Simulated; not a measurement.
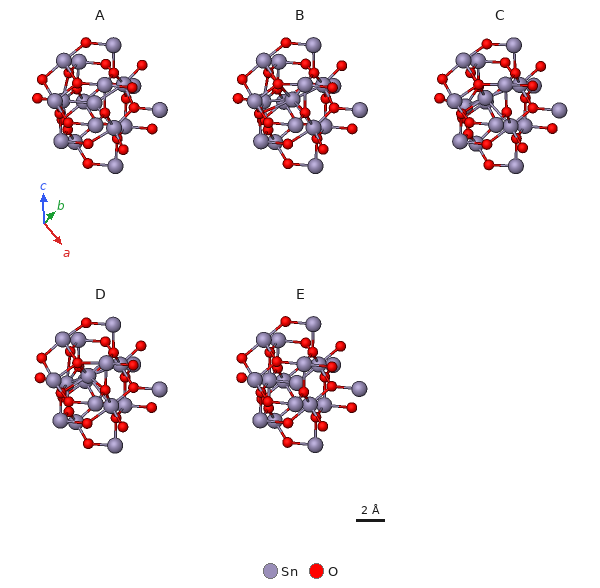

5 geometries from one relaxation of a defect cell of composition Sn₁₇O₃₁, in shuffled order. A ball-and-stick model of the atoms within 5.0 Å of the atom that moves most (axes of the cell of the calculation (origin shifted)), seen slightly off an axis.

Case: Sn on a O site (g), charge +0, atoms relaxed at the host's cell.

All numbers below come from an electronic-structure code, DFT PBE, scalar-relativistic, plane waves, PAW. (plane-wave cutoff 420 eV; k-point mesh 2 × 2 × 2; occupations gaussian; smearing width 0.01 eV; mesh shifted by (0.5, 0.5, 0.5); no spin polarisation; atoms relaxed in a fixed cell; force threshold 0.025 eV/Å; at most 45 steps)

> Order the frames from highest to lowest energy.

E, A, B, D, C. They are steps 0, 5, 8, 12, 19, at +11.421 eV per cell of the calculation, +1.680 eV per cell of the calculation, +1.155 eV per cell of the calculation, +0.312 eV per cell of the calculation relative to the last. The atom that moves furthest is a Sn atom (1.10 Å roughly along [−1 −1 0]). By element the largest moves are Sn 1.10 Å, O 0.39 Å. The lattice vectors keep their values. Near-neighbour distances that change, for instance: O–Sn 3.660 → 2.206 Å, O–Sn 3.498 → 2.244 Å, O–Sn 2.089 → 2.893 Å, O–Sn 2.957 → 2.198 Å. New near contacts form: O–Sn (2.96 → 2.20 Å), O–Sn (3.50 → 2.24 Å), O–Sn (3.66 → 2.21 Å). Near contacts open: O–Sn (2.09 → 2.89 Å). Among the angles between lasting bonds that change: Sn–Sn–O 180.0° → 107.2°, O–Sn–O 101.6° → 136.7°, Sn–Sn–Sn 101.6° → 73.4°. After 19 geometry steps the energy has fallen by 11.421 eV per cell of the calculation. Largest force component: 14 eV/Å at the start, 0.011 eV/Å at the end. The run took about 20 core-minutes on a shared host.
